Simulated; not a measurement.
Geometry relaxation, with input and output: InGaAs2 (part 2 of 2)

The same run, continued: InGaAs2 (R3m, 4 atoms in the cell); DFT PBEsol, scalar-relativistic, plane waves, PAW, no spin polarisation; cutoff 420 eV, 12×12×12 k-mesh, Gaussian smearing of 0.1 eV. The structure derives from a Materials Project entry.

Geometry of the input (Å; fractional positions):
```
2.1144  1.2208  6.9005
-2.1144  1.2208  6.9005
0.0000  -2.4415  6.9005
In 0.6249  0.6249  0.6249
Ga 0.1248  0.1248  0.1248
As 0.0047  0.0047  0.0047
As 0.4956  0.4956  0.4956
```

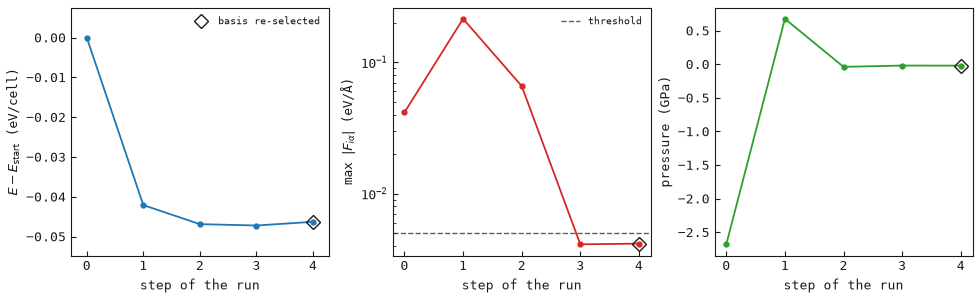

**Figure 1.** Progress of the relaxation, step by step (the first geometry is step 0 here and step 1 in the log).

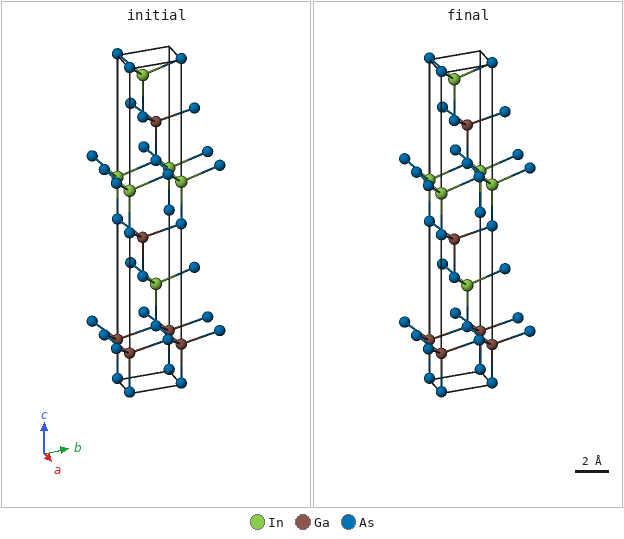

**Figure 2.** Before (left) and after (right) the relaxation, at one scale (ball-and-stick view of the cell 3 times as large as that of the calculation, set on its symmetry axes, with bonded neighbours outside it, seen slightly off an axis). The largest moves relative to the cell, 0.011 Å, are those of In1 and As3. By element the largest moves are As 0.011 Å, In 0.010 Å, Ga 0.004 Å. Cell: a = b 4.229 → 4.153 Å (−1.8 %), c 20.702 → 20.424 Å (−1.3 %). Volume −4.8 %. Among the contacts that change: Ga2–As4 2.562 → 2.514 Å, In1–As4 2.676 → 2.634 Å, Ga2–As3 2.485 → 2.445 Å, In1–As3 2.625 → 2.587 Å. The space group stays R3m (No. 160). The energy falls by 47.2 meV per cell of the calculation in 3 geometry steps. The largest force component goes from 0.042 to 0.0042 eV/Å. The pressure goes from −2.68 to −0.02 GPa. A last SCF at the same geometry on a re-selected plane-wave basis shifts the energy by +0.9 meV per cell of the calculation. (Atoms are counted from 1 in the order of the input.)

```
basis re-selected at this cell: Δ(F+E_penalty+E_count) = +9.282e-4 eV, ΔP = -0.001 GPa vs the last step (what re-selecting the basis moved, of the pressure what is left beyond the Pulay correction that the steps carried, after the strain that the cell walked since its last selection, with what the two solves' SCF thresholds leave and, on support functions, any second-order correction that the steps lacked; it is no measure of the basis error at this ecutwfc). This SCF's stress stands 2.45e-2 GPa from its target on what of the cell is left free (relax.cell.stress_tol is 5.00e-2 GPa) and its largest allowed force component is 4.15e-3 eV/Å (relax.f_tol is 5.00e-3 eV/Å): within both
SCF converged after 7 iterations
Free energy (F): -18895.571612 eV
Harris-Foulkes:  -18895.571612 eV  (|F-HF|=2.91e-11)
Internal energy: -18895.571395 eV  (E = F + TS)
E sigma→0 (E₀):  -18895.571503 eV
Entropy (-TS):   -0.000218 eV (-0.054 meV/atom)
Fermi energy:    7.857781 eV
--- Per-component energies (eV) ---
  E_band       = -640.609619
  E_kinetic    = 565.926530
  E_local      = -7270.634409  (includes V_loc(G=0)·N_el)
  E_nonlocal   = -542.019582
  E_hartree    = 3587.889042
  E_xc         = -438.892692
  E_vxc        = -315.938293  (∫ρ·V_xc dr)
  E_paw        = -9620.611968  (= ΣΔE_a)
  E_vpaw       = -253.721824  (= ΣTr[D̂ρ^β])
  E_aug_tail   = -0.000073  (compensation charges beyond the density's cutoff)
  E_ewald      = -5180.259980
  E_core_change = 3.031738  (= ΣΔE_core)
  E_smearing   = -0.000218  (= −TS)
  E_closure    = -0.000000  (closes the sum)
  Σ components = -18895.571612   (vs F -18895.571612, Δ=0.00e0)
--- Forces (eV/Å), atoms counted from 1 ---
  atom   1  In     0.00000000    -0.00000000    -0.00415360
  atom   2  Ga    -0.00000000     0.00000000     0.00406103
  atom   3  As     0.00000000     0.00000000     0.00210239
  atom   4  As     0.00000000    -0.00000000    -0.00200993
  max |Σ_I F_I| component: 1.09e-7 eV/Å
--- Stress (GPa, compression-positive) ---
       -0.018828       0.000000       0.000000
        0.000000      -0.018828      -0.000000
        0.000000      -0.000000      -0.024525
  P = ⅓ Tr σ = -0.0207 GPa (-0.207 kbar)
--- Band table (eV; the first three rows and the last of 189) ---
  k-point 0: bands = ["-27.5313", "-27.5313", "-27.5265", "-27.5211", "-27.5211", "-27.2355", "-27.2285", "-27.2285", "-27.2168", "-27.2168", "-7.1644", "-7.1074", "-7.1074", "-7.0551", "-7.0551", "-6.6298", "-6.5608", "-6.5608", "-6.4377", "-6.4377", "-4.5172", "-2.9135", "1.5080", "6.5817", "6.5817", "7.3586", "7.6654", "7.7985", "7.7985", "8.7842", "11.4117", "11.4117", "11.4743", "12.4354"]
  k-point 1: bands = ["-27.5313", "-27.5312", "-27.5265", "-27.5211", "-27.5211", "-27.2355", "-27.2285", "-27.2285", "-27.2169", "-27.2168", "-7.1641", "-7.1097", "-7.1060", "-7.0558", "-7.0550", "-6.6317", "-6.5641", "-6.5570", "-6.4400", "-6.4374", "-4.4472", "-2.8694", "1.5473", "5.8774", "6.4908", "6.6746", "7.5177", "7.6310", "8.5075", "9.3290", "11.2625", "11.6496", "11.6939", "12.2352"]
  k-point 2: bands = ["-27.5313", "-27.5311", "-27.5264", "-27.5212", "-27.5211", "-27.2354", "-27.2286", "-27.2285", "-27.2169", "-27.2167", "-7.1637", "-7.1154", "-7.1021", "-7.0575", "-7.0546", "-6.6429", "-6.5664", "-6.5471", "-6.4457", "-6.4361", "-4.2434", "-2.7464", "1.6419", "4.8820", "5.5839", "6.2675", "7.1662", "7.2440", "9.2836", "10.0322", "11.0344", "11.9710", "12.2344", "12.4782"]
  k-point 188: bands = ["-27.5313", "-27.5313", "-27.5265", "-27.5211", "-27.5211", "-27.2355", "-27.2285", "-27.2285", "-27.2169", "-27.2169", "-7.1623", "-7.1070", "-7.1070", "-7.0547", "-7.0547", "-6.6386", "-6.5615", "-6.5615", "-6.4379", "-6.4379", "-4.0080", "-3.7305", "3.5723", "3.8997", "6.8071", "6.8071", "7.3911", "7.3911", "8.3453", "9.5470", "11.9243", "11.9243", "12.4206", "12.6580"]
--- Relaxed structure (4 steps of the walk, 4 accepted, 1 SCFs on fresh bases) ---
  F+E_penalty+E_count = -18895.57161232 eV   max|allowed force component| = 4.154e-3 eV/Å   (the final SCF, on the basis selected at the relaxed cell)
  cell:  # Å, volume = 101.6861 Å³
    - [2.076470598271695, 1.1988508588929494, 6.807997749406185]
    - [-2.076470598271695, 1.1988508588929494, 6.807997749406185]
    - [-9.894789253672437e-34, -2.397701717736569, 6.807997749414872]
  atoms:
    - { symbol: In, position: [0.6243514534934034, 0.6243514534934034, 0.6243514534934035] }
    - { symbol: Ga, position: [0.12499061342788384, 0.12499061342788384, 0.12499061342788385] }
    - { symbol: As, position: [0.0052661577804531375, 0.0052661577804531375, 0.005266157780453138] }
    - { symbol: As, position: [0.49539277529825954, 0.49539277529825954, 0.49539277529825965] }
```

Trajectory as extended XYZ (Å, eV, eV/Å), 5 frames, from step=1 to step=5
```
4
Lattice="2.1144 1.2208 6.9005 -2.1144 1.2208 6.9005 0.0000 -2.4415 6.9005" Properties=species:S:1:pos:R:3:forces:R:3 step=1 energy=-18895.52531 pressure_GPa=-2.68
In    0.0000    0.0000   12.9355    0.0000   0.0000  -0.0215
Ga    0.0000    0.0000    2.5833    0.0000   0.0000  -0.0053
As    0.0000    0.0000    0.0983    0.0000   0.0000   0.0416
As    0.0000    0.0000   10.2598    0.0000   0.0000  -0.0147
4
Lattice="2.0700 1.1951 6.7796 -2.0700 1.1951 6.7796 0.0000 -2.3902 6.7796" Properties=species:S:1:pos:R:3:forces:R:3 step=2 energy=-18895.56742 pressure_GPa=0.68
In    0.0000    0.0000   12.6936    0.0000   0.0000   0.0831
Ga    0.0000    0.0000    2.5454    0.0000   0.0000  -0.0430
As    0.0000    0.0000    0.0931    0.0000   0.0000   0.1747
As    0.0000    0.0000   10.0913    0.0000   0.0000  -0.2149
4
Lattice="2.0765 1.1989 6.8073 -2.0765 1.1989 6.8073 0.0000 -2.3978 6.8073" Properties=species:S:1:pos:R:3:forces:R:3 step=3 energy=-18895.57220 pressure_GPa=-0.04
In    0.0000    0.0000   12.7495    0.0000   0.0000  -0.0037
Ga    0.0000    0.0000    2.5546    0.0000   0.0000  -0.0064
As    0.0000    0.0000    0.1128    0.0000   0.0000  -0.0559
As    0.0000    0.0000   10.1106    0.0000   0.0000   0.0660
4
Lattice="2.0765 1.1989 6.8080 -2.0765 1.1989 6.8080 0.0000 -2.3977 6.8080" Properties=species:S:1:pos:R:3:forces:R:3 step=4 energy=-18895.57254 pressure_GPa=-0.02
In    0.0000    0.0000   12.7517    0.0000   0.0000  -0.0041
Ga    0.0000    0.0000    2.5528    0.0000   0.0000   0.0040
As    0.0000    0.0000    0.1076    0.0000   0.0000   0.0021
As    0.0000    0.0000   10.1179    0.0000   0.0000  -0.0020
4
Lattice="2.0765 1.1989 6.8080 -2.0765 1.1989 6.8080 0.0000 -2.3977 6.8080" Properties=species:S:1:pos:R:3:forces:R:3 step=5 energy=-18895.57161 pressure_GPa=-0.02
In    0.0000    0.0000   12.7517    0.0000   0.0000  -0.0042
Ga    0.0000    0.0000    2.5528    0.0000   0.0000   0.0041
As    0.0000    0.0000    0.1076    0.0000   0.0000   0.0021
As    0.0000    0.0000   10.1179    0.0000   0.0000  -0.0020
```

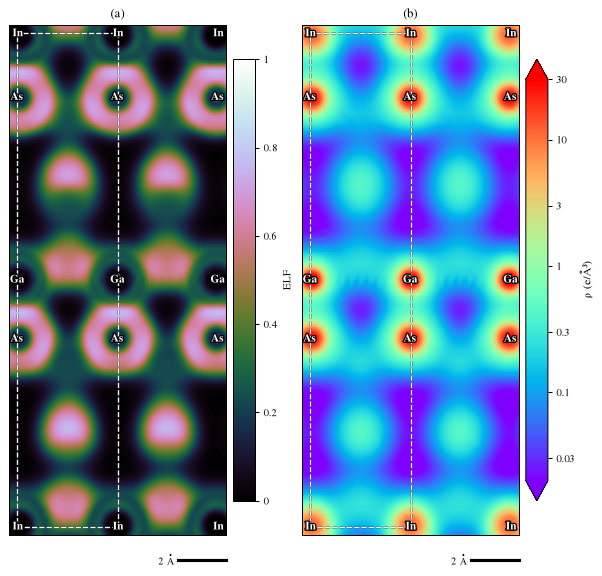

**Figure 3.** (a) ELF; (b) valence charge density (pseudo) on the (100) plane of the conventional cell. The section cuts through In, Ga and As sites. In–As (2.63 Å): ρ at the midpoint is about 0.41 e/Å³; the ELF peaks at about 0.75 between the atoms, which marks a covalent bond. Away from the nuclei the density in this plane falls to 0.01 e/Å³ at its lowest. The fields are those of the smooth PAW valence density.

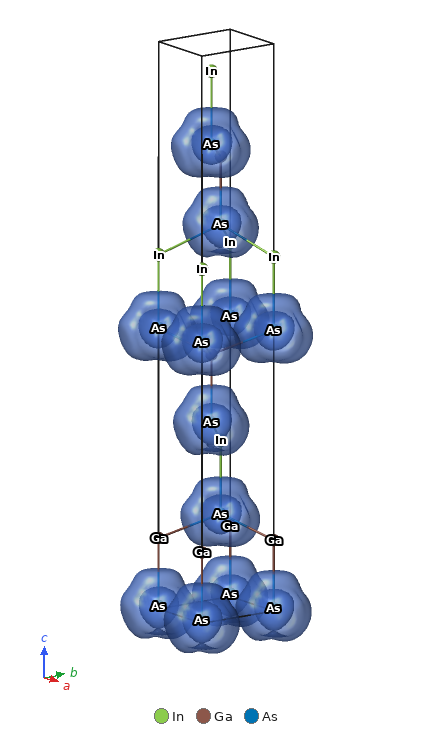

**Figure 4.** Isosurface of the electron localisation function at 0.6 (blue), seen slightly off an axis. Core shells and regions of very low density are left out. Sticks mark near contacts. The outline is the cell set on symmetry axes. Along the contacts the grid gives the following. Ga–As (2.45 Å): the ELF peaks at about 0.75 between the atoms (localised, shared-pair bonding). In–As (2.59 Å): the ELF peaks at about 0.75 between the atoms.

Run time: a run of the PBEsol cell relaxation behind this (4 atoms in its input) took 1.8 min on one thread of AMD EPYC 9R45 (Zen 5), with a peak memory of 0.87 GiB. Launch command: `dft run input.yaml --threads 1 --pin off --max-ram 2560MiB --backend cpu --events-out ev --progress --plain --runs-dir out`. The host was shared with other jobs. The program was a development build.
